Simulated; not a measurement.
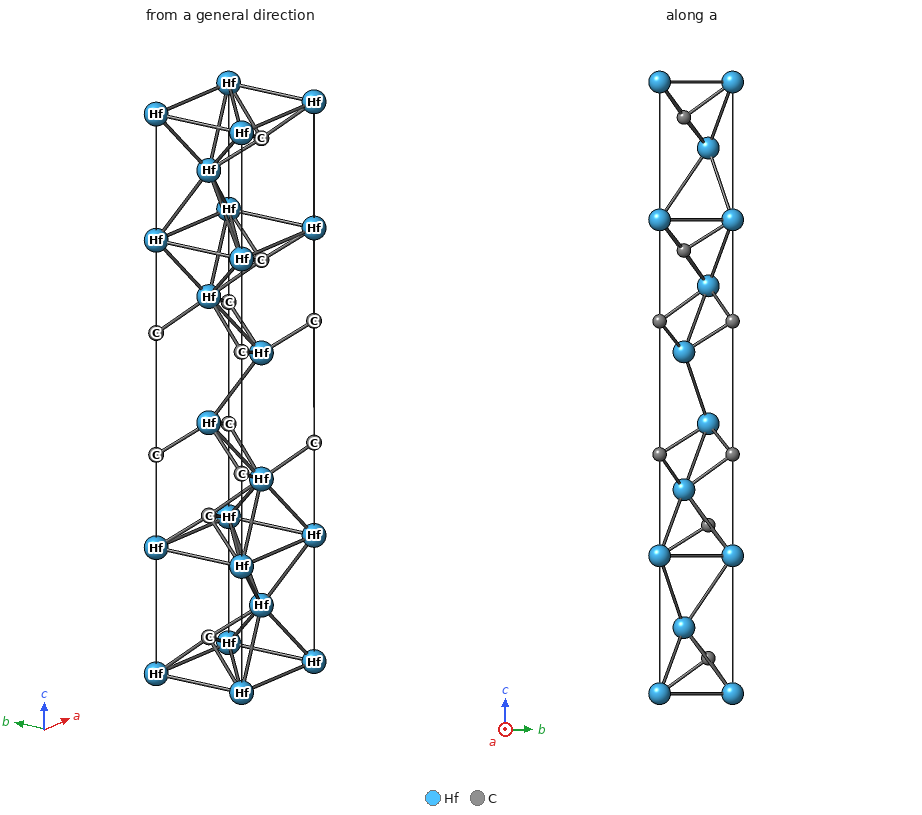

Figure: ball-and-stick view from a general direction and along the a axis. Lines trace the edges of the conventional unit cell.

Question: What ratio of elements does the structure have?

Answer: Hf3C2. The cell holds 9 Hf, 6 C, counting shared atoms by their share.

Question: What lattice type does the structure have?

Answer: Rhombohedral (trigonal R) lattice; the crystal system is trigonal.

Question: Which space group does it belong to?

Answer: R-3m (No. 166), with Hf on 6c, Hf on 3a and C on 6c.

The structure was taken from a structure listed in the Materials Project, with elements exchanged, so it need not be a known form of the compound. Relaxation method: DFT PBEsol, scalar-relativistic, plane waves, PAW.

Time and hardware: the PBEsol cell relaxation behind this (5 atoms in its input) took 4.8 min of wall time on one thread of Arm Neoverse V1, with a peak memory of 0.75 GiB. The host was shared, so the time is rough. The program was a development build.
